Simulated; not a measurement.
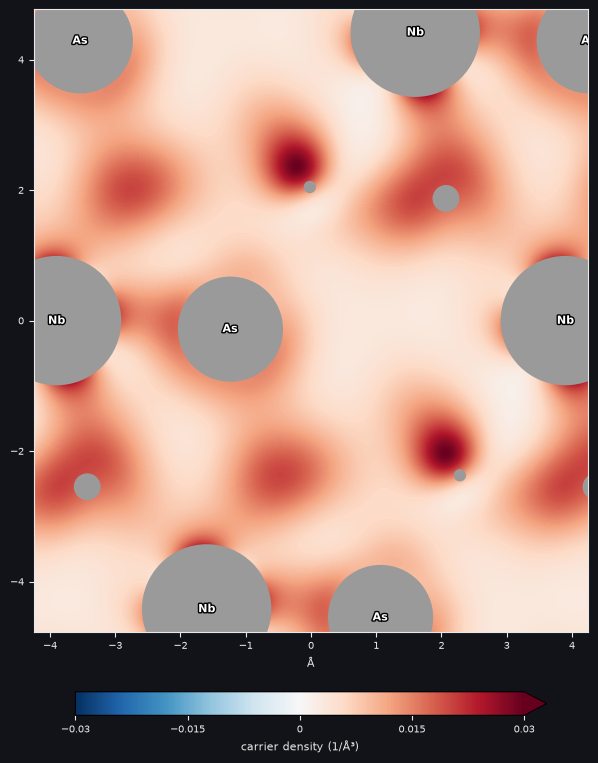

NbAs2. Where the hole sits when 0.25 electron is taken from the 6-atom cell of the calculation (uniform compensating background, atoms fixed); the change of density for each carrier, counted positive where the carrier is: a map on the (110) plane of the conventional cell, with grey discs over the atomic cores. Cores are masked to 1.0 Å (Nb) and 0.8 Å (As).

Space group C2/m; the calculation finds a residual pressure of about −2 GPa at this fixed cell.

Theory: DFT PBEsol, scalar-relativistic, plane waves, PAW.

In a PAW calculation such maps are meaningful between the atoms, not at the nuclei.

```xyz
12
Lattice="9.3680 0.0000 0.0000 0.0000 3.3960 0.0000 -3.8309 0.0000 6.7933" Properties=species:S:1:pos:R:3 pbc="T T T"
Nb    5.4057    1.6980    1.3349
Nb    0.7217    0.0000    1.3349
Nb    0.1313    1.6980    5.4584
Nb    4.8153    0.0000    5.4584
As    8.0712    1.6980    0.7364
As    3.3872    0.0000    0.7364
As   -2.5341    1.6980    6.0569
As    2.1499    0.0000    6.0569
As    1.5643    1.6980    3.2064
As    6.2483    0.0000    3.2064
As    3.9728    1.6980    3.5868
As   -0.7112    0.0000    3.5868
```

> Describe the change of density.

Summed over atomic cells sized by the Bader volumes, the hole divides as As about 70 % and Nb about 30 %; these cells fill 25 % (Nb) and 75 % (As) of the volume, so no element is strongly preferred. Over the whole cell, outside the cores, it is densest at the edge of the masked core of Nb. The counter-flow of charge adds up to under 0.1 e for each carrier. These are shares of the net change, screening included; the states that take the carrier can be more concentrated.

Cost: of two timed runs behind this (inputs of 6 atoms), the shorter took 3.6 min of wall time and the longer 4.2 min, on 2 threads of Arm Neoverse N1. Launch command: `dft run input.yaml --threads 2 --pin off --max-ram 4096MiB --backend cpu --events-out ev --progress --plain --runs-dir out`. The hosts were shared with other jobs. The program was a development build.
